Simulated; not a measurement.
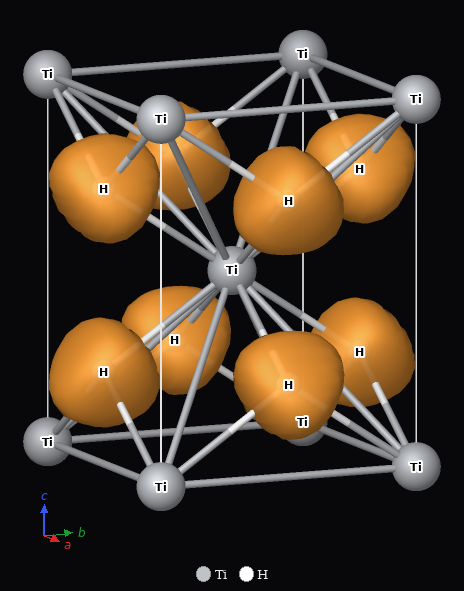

The picture shows: TiH2. Isosurface of the ELF at 0.75 (orange), seen slightly off an axis. Core shells and regions of very low density are left out. Sticks mark near contacts.

Space group I4/mmm; changed on purpose from its base cell (strain -0.080 along x and y, -0.080 along z, atoms carried along); computed pressure about 54 GPa in this cell; computed without spin polarisation.

These are results of DFT r2SCAN, scalar-relativistic, plane waves, PAW, not measurements.

In a PAW calculation such maps are meaningful between the atoms, not at the nuclei.

Where are the electrons localised?

The ELF exceeds this value in four regions around hydrogen nuclei, counted in one cell of 6 atoms. Any copies at cell faces, edges or corners count once.

Values along some short contacts:
Ti–H (1.77 Å): the ELF climbs to about 1 towards the hydrogen. Ti–Ti (2.86 Å): the ELF is about 0.25 at the midpoint; no shared electron pair shows on this line.

Does the calculation make it a metal, or give it a gap?

It is gapless in this calculation (a metal or semimetal).

Cost: the r2SCAN single point behind this (3 atoms in its input) needed 10 s of wall time on one thread of virtual AMD Turin (Zen 5), with a peak memory of 0.51 GiB. Launch command: `dft run input.yaml --threads 1 --pin off --max-ram 2560MiB --backend cpu --events-out ev --progress --plain --runs-dir out`. The host was shared with other jobs. The program was a development build.
